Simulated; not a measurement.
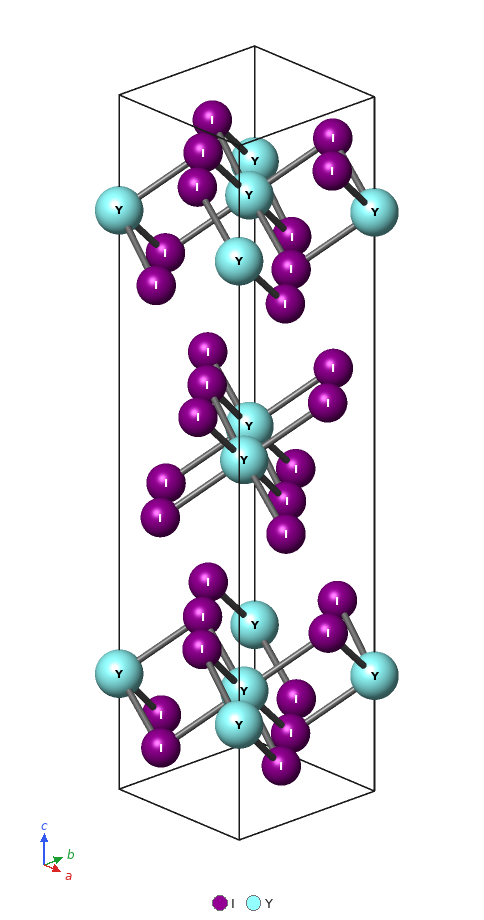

Ball-and-stick drawing of the structure, looking slightly off an axis. The edges of the conventional unit cell are marked. Cell: a = 7.53 Å, b = 7.53 Å, c = 21.01 Å, α = 90.00°, β = 90.00°, γ = 120.00°.

The geometry is that of a measured structure from the Crystallography Open Database, scaled to 101.8 % of the listed volume, without relaxation. It was run through an electronic-structure code as a DFT input.

**Summary of the structure:**

Chemical formula YI$_{3}$. Symmetry: R-3 (No. 148), rhombohedral (trigonal R) lattice. The cell has 24 atoms, namely 6 Y, 18 I. Each I atom has two Y in a bent arrangement at about 3.0 Å around it. Y is linked to six I in an octahedral arrangement at about 3.0 Å. The contacts within bonding distance build YI3 layers parallel to (001).

Calculation details: DFT, PAW plane waves, r2SCAN; a 500 eV plane-wave basis, k-points about 0.25 Å⁻¹ apart, Gaussian smearing of 0.23 eV, no spin polarisation.

**Is the electronic structure metallic or gapped?**

An insulator at this level, with a gap of 3.19 eV on the k-mesh.

**How charged are the atoms, by the Bader scheme?**

Y +1.98 e; I -0.66 e.

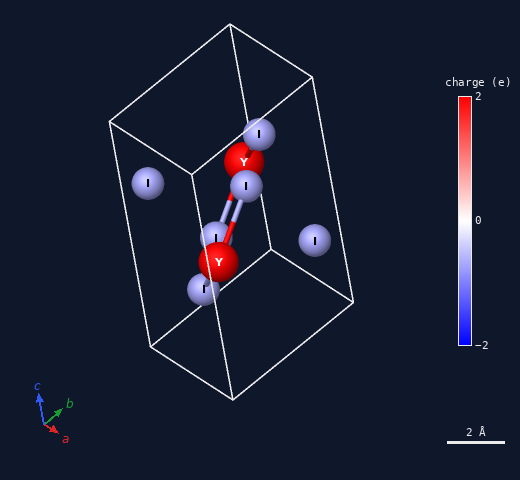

The atoms coloured by those charges. The run's cell of 8 atoms is drawn, so axes and origin can differ from the first picture.

**Is this the optimised geometry for these settings?**

Nearly. The largest force is 0.01 eV/Å. The pressure is 0.5 GPa, so the cell would expand.

Cost: the run behind this (8 atoms in its input) took 3.5 min (wall time) on one thread (processor not recorded). The program was a development build.
